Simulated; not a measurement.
**Run report: SnO2, phonon calculation (part 1 of 2)**

System: SnO2 (6 atoms in the cell).
Method: DFT PBE, scalar-relativistic, plane waves, PAW, no spin polarisation.

The structure derives from an entry of the Crystallography Open Database. It belongs to a series of runs on one base structure; here: zone-centre phonons and field response.

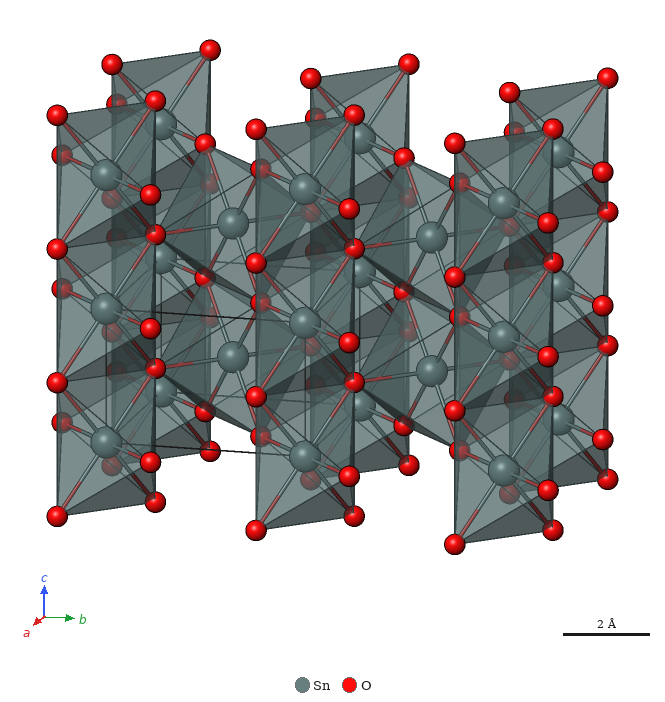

**Figure 1.** The input geometry (polyhedral view of the cell of the calculation, repeated 1 × 2 × 2, seen slightly off an axis; polyhedra are completed across the faces of the cell). An atom can appear more than once, as a periodic image.

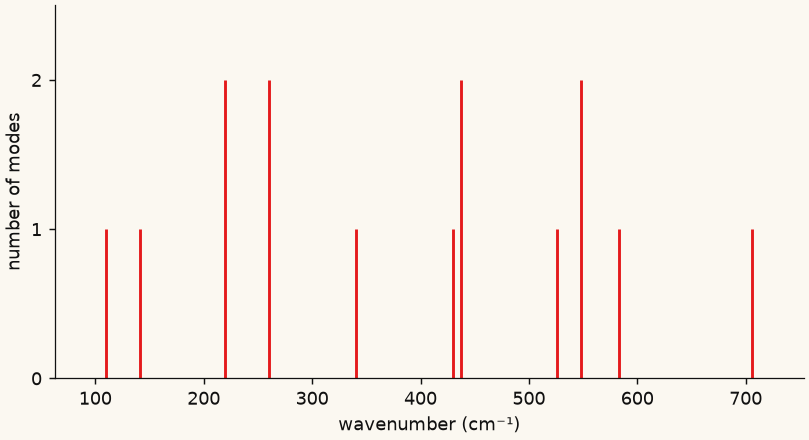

**Figure 2.** Optical phonons at the zone centre (no LO–TO term); neighbouring modes closer than 3 cm⁻¹ are counted in one stick. 15 modes from 110 to 706 cm⁻¹, none imaginary.

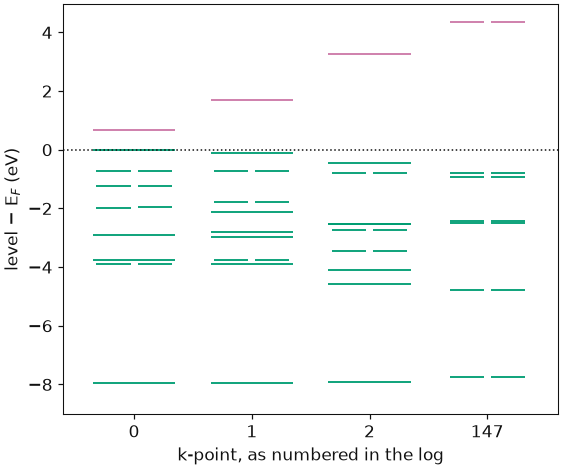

**Figure 3.** Kohn–Sham levels near the Fermi level (dotted) at the few k-points that the log prints; levels within 0.02 eV of each other stand side by side. Among these points the highest filled and lowest empty levels are 0.68 eV apart, which is the gap on the mesh.

The input that produced these results follows, with the program's output.

### Input
```yaml
crystal:
  lattice:
    - [4.8273977793, 0.0, 0.0]
    - [0.0, 4.8273977793, 0.0]
    - [0.0, 0.0, 3.2382126336]
  atoms:
    - { symbol: Sn, position: [0.0, 0.0, 0.0] }
    - { symbol: Sn, position: [0.5, 0.5, 0.5] }
    - { symbol: O, position: [0.3065711035, 0.3065711035, 0.0] }
    - { symbol: O, position: [0.1934288965, 0.8065711035, 0.5] }
    - { symbol: O, position: [0.6934288965, 0.6934288965, 0.0] }
    - { symbol: O, position: [0.8065711035, 0.1934288965, 0.5] }
basis:
  ecutwfc: 420
kpoints:
  mp_grid: { grid: [6, 6, 8] }
hamiltonian:
  xc: pbe
scf:
  occupations: { method: fixed }
output:
  eigenvalues: true
phonons:
  method: dfpt
  dielectric: true
  rigid_motions: translations
  raman: true
  eigenvectors: true
```

Launch command:
```bash
dft run input.yaml --threads 2 --pin off --max-ram 6144MiB --backend cpu --events-out ev --progress --plain --runs-dir out
```

### Output
```
Engine: dft, x86_64-unknown-linux-gnu
Pseudopotentials: kind: paw
Pseudopotential: Sn, paw, valence charge 14, recommended cutoff 420 eV (normal), Sn.paw
Pseudopotential: O, paw, valence charge 6, recommended cutoff 420 eV (normal), O.paw
Functional definition: PBE
  parameter kappa = 0.804
  parameter beta = 0.06672455060314922
  exchange = pbe_x(kappa = kappa, mu = beta*pi^2/3)
  correlation = pbe_c(beta = beta)
Crystal: 6 atoms, lattice volume = 75.463 Å³
Basis set: ecut = 420 eV, 1495 PW (Γ), exchange–correlation on 72×72×48 points (8 copies of the dense FFT grid, shifted against one another)
Bands: 32, of which v1, the nominal top of the filled ones, is band 26 counted from 1 (25 counted from 0)
Symmetry: 16 space group operations
k-points: 148 of 288 (irreducible under 1 space group operation, time reversal used)
Non-local potential: Sn, projectors of the file, l = 0: 2, l = 1: 2, l = 2: 2, l = 3: 2
Non-local potential: O, projectors of the file, l = 0: 2, l = 1: 2, l = 2: 1
PAW form: soft (Blöchl's): semilocal exchange-correlation on the pseudo side does not see the compensation charge
PAW one-centre angular grid: Sn, 590 points (default); XC on 64 Gauss nodes
PAW one-centre angular grid: O, 110 points (default); XC on 64 Gauss nodes
Initial density: superposition of atomic densities (neutral atoms: chi_scale 0, normalization atom), corrected by the library's trained network
Initial wavefunctions: pseudopotential atomic-orbital guess
Functional: x = pbe(κ = 0.804, μ = 0.2195149727645171), c = pbe(β = 0.06672455060314922)
SCF iter   1: F=—  HF=-14317.966682 eV  |F-HF|=—  |Δ(HF+E_count)|=         —  Δρ=1.30e-3  dr2=5.71e-4  ethr=1.77e-3  ⟨swp⟩=4.5  Hψ=17805  notcnv=0  defer=592
preconditioner: auto → Resta (q_TF=auto, 2.564 Å⁻¹)  ε∞=3.6  [insulator: Δε(μ)=0.682 eV  Ē_g=19.260 eV  n_scr=18 (ndim 8)  ℏωp=30.8 eV  f_vac=0.036  ε∞_Penn≈3.6]
SCF iter   2: F=—  HF=-14317.968930 eV  |F-HF|=—  |Δ(HF+E_count)|=   2.25e-3  Δρ=6.25e-4  dr2=1.12e-4  ethr=1.10e-6  ⟨swp⟩=2.1  Hψ=10071  notcnv=0  defer=592
SCF iter   3: F=—  HF=-14317.969188 eV  |F-HF|=—  |Δ(HF+E_count)|=   2.58e-4  Δρ=2.69e-4  dr2=3.17e-5  ethr=2.15e-7  ⟨swp⟩=2.9  Hψ=8630  notcnv=0  defer=592
SCF iter   4: F=—  HF=-14317.969235 eV  |F-HF|=—  |Δ(HF+E_count)|=   4.76e-5  Δρ=4.02e-5  dr2=1.12e-6  ethr=6.09e-8  ⟨swp⟩=2.0  Hψ=6454  notcnv=0  defer=298
SCF iter   5: F=—  HF=-14317.969236 eV  |F-HF|=—  |Δ(HF+E_count)|=   1.00e-6  Δρ=1.17e-5  dr2=6.41e-8  ethr=2.15e-9  ⟨swp⟩=2.0  Hψ=6907  notcnv=0  defer=260
SCF iter   6: F=—  HF=-14317.969236 eV  |F-HF|=—  |Δ(HF+E_count)|=   1.18e-7  Δρ=3.44e-6  dr2=5.26e-9  ethr=1.23e-10  ⟨swp⟩=2.0  Hψ=8324  notcnv=0  defer=260
SCF iter   7: F=—  HF=-14317.969236 eV  |F-HF|=—  |Δ(HF+E_count)|=   3.56e-9  Δρ=1.07e-6  dr2=6.27e-10  ethr=1.01e-11  ⟨swp⟩=2.0  Hψ=8314  notcnv=0  defer=260
SCF iter   8: F=-14317.969236 eV  HF=-14317.969236 eV  |F-HF|=9.09e-12  |Δ(HF+E_count)|=  4.97e-10  Δρ=1.10e-7  dr2=8.48e-12  ethr=1.00e-12  ⟨swp⟩=12.7  Hψ=31437  notcnv=0
SCF 1 converged in 8 iterations: F = -14317.969236 eV  dr2 = 8.48e-12
  greatest PAW one-centre occupation: 0.996 electrons in one spin orbital (limit 2), on the Sn atom at site 0 (counted from 0), in its partial waves of l = 2
DFPT response loops at Γ: preconditioner auto → Resta (q_TF=auto, 2.564 Å⁻¹)  ε∞=9.4 (no band partly filled); β = 1.00, the filter's whole step (`scf.mixing.beta` (0.50) is not read by the response loops at its default; to damp them type it under 1.00, their step now; it binds the ground state too); Broyden in place of MSR1
── the response to a field inside a basis, on 8×8×10 k-points: an SCF that follows is theirs, and a resumed run solves both again ──
Bands: 27, of which v1, the nominal top of the filled ones, is band 26 counted from 1 (25 counted from 0)
k-points: 50
Initial density: handed on by an earlier stage of this run
Initial wavefunctions: pseudopotential atomic-orbital guess (no wavefunctions were taken with the density)
Eigensolver: Dense (50 Hₖ)
SCF iter   1: F=—  HF=-14317.939134 eV  |F-HF|=—  |Δ(HF+E_count)|=         —  Δρ=4.74e-4  dr2=3.74e-5  ethr=1.00e-1
preconditioner: auto → Resta (q_TF=auto, 2.564 Å⁻¹)  ε∞=4.8  [insulator: Δε(μ)=0.753 eV  Ē_g=15.802 eV  n_scr=18 (ndim 8)  ℏωp=30.8 eV  f_vac=0.035  ε∞_Penn≈4.8]
SCF iter   2: F=—  HF=-14317.939137 eV  |F-HF|=—  |Δ(HF+E_count)|=   3.14e-6  Δρ=1.91e-4  dr2=8.09e-6  ethr=7.19e-8
SCF iter   3: F=—  HF=-14317.939141 eV  |F-HF|=—  |Δ(HF+E_count)|=   3.90e-6  Δρ=7.72e-5  dr2=1.02e-6  ethr=1.56e-8
SCF iter   4: F=—  HF=-14317.939141 eV  |F-HF|=—  |Δ(HF+E_count)|=   7.11e-7  Δρ=5.97e-6  dr2=2.39e-8  ethr=1.97e-9
SCF iter   5: F=—  HF=-14317.939141 eV  |F-HF|=—  |Δ(HF+E_count)|=   6.13e-9  Δρ=2.08e-6  dr2=3.38e-9  ethr=4.60e-11
SCF iter   6: F=—  HF=-14317.939141 eV  |F-HF|=—  |Δ(HF+E_count)|=   2.24e-9  Δρ=3.80e-7  dr2=1.61e-10  ethr=6.50e-12
SCF iter   7: F=-14317.939141 eV  HF=-14317.939141 eV  |F-HF|=1.82e-12  |Δ(HF+E_count)|=  1.27e-10  Δρ=6.24e-8  dr2=2.55e-12  ethr=1.00e-12
SCF 1 converged in 7 iterations: F = -14317.939141 eV  dr2 = 2.55e-12
DFPT response loops at Γ: preconditioner auto → Resta (q_TF=auto, 2.564 Å⁻¹)  ε∞=8.9 (no band partly filled); β = 1.00, the filter's whole step (`scf.mixing.beta` (0.50) is not read by the response loops at its default; to damp them type it under 1.00, their step now; it binds the ground state too); Broyden in place of MSR1
DFPT response loops at Γ: mixed as the last ones told, above
WARN: field response: ε∞ stands inside a basis, on 8×8×10 points; the force constants stand on the 6×6×8 k-mesh, whose period is 10.59 times the interband length at k = (0.0000, 0.0000, 0.0000), direct gap 0.680 eV, under 14: take them and everything formed from them as unconverged, and compare with a denser kpoints.mp_grid
SCF converged after 8 iterations
Free energy (F): -14317.969236 eV
Harris-Foulkes:  -14317.969236 eV  (|F-HF|=9.09e-12)
Internal energy: -14317.969236 eV  (E = F + TS)
E sigma→0 (E₀):  -14317.969236 eV
Fermi energy:    8.741827 eV
--- Per-component energies (eV) ---
  E_band       = -154.723840
  E_kinetic    = 1077.989755
  E_local      = -2963.523281  (includes V_loc(G=0)·N_el)
  E_nonlocal   = 133.835473
  E_hartree    = 1523.934526
  E_xc         = -1053.238935
  E_vxc        = -561.653153  (∫ρ·V_xc dr)
  E_paw        = -8928.352295  (= ΣΔE_a)
  E_vpaw       = -889.251632  (= ΣTr[D̂ρ^β])
  E_aug_tail   = 0.009863  (compensation charges beyond the density's cutoff)
  E_ewald      = -4108.624342
  E_smearing   = -0.000000  (= −TS)
  E_closure    = 0.000000  (closes the sum)
  Σ components = -14317.969236   (vs F -14317.969236, Δ=0.00e0)
--- Band table (eV; the first three rows and the last of 148) ---
  k-point 0: bands = ["-12.2974", "-11.6397", "-11.4397", "-11.4137", "-11.4137", "-11.3410", "-11.3147", "-11.2458", "-11.2137", "-11.2137", "-9.9091", "-8.1983", "-8.1983", "-6.6813", "0.7837", "4.8499", "4.8499", "4.9721", "5.8409", "6.7626", "6.7751", "7.4923", "7.4923", "8.0058", "8.0058", "8.7418", "9.4221", "14.4465", "14.8209", "14.8209", "18.8832", "18.9672"]
  k-point 1: bands = ["-12.2323", "-11.5711", "-11.5331", "-11.5331", "-11.4159", "-11.3505", "-11.3097", "-11.2461", "-11.2303", "-11.2303", "-9.8243", "-7.9939", "-7.9939", "-6.7839", "0.7838", "4.8363", "4.9841", "4.9841", "5.7540", "5.9396", "6.6297", "6.9580", "6.9580", "8.0293", "8.0293", "8.6239", "10.4342", "14.7232", "15.4434", "15.4434", "17.9168", "19.8938"]
  k-point 2: bands = ["-12.0619", "-11.7859", "-11.7859", "-11.4603", "-11.3523", "-11.3453", "-11.2966", "-11.2630", "-11.2630", "-11.2481", "-9.5428", "-7.5325", "-7.5325", "-7.1057", "0.8331", "4.1785", "4.6430", "5.3006", "5.3006", "6.0026", "6.0026", "6.1973", "6.2264", "7.9346", "7.9346", "8.2888", "12.0179", "15.1084", "16.8187", "16.8187", "17.2963", "20.0070"]
```

Run time: a run of the PBE phonon calculation behind this took 12 min of wall time on 2 threads of Arm Neoverse V2, with a peak memory of 1.7 GiB. The host was shared, so the time is rough. The program was a development build.
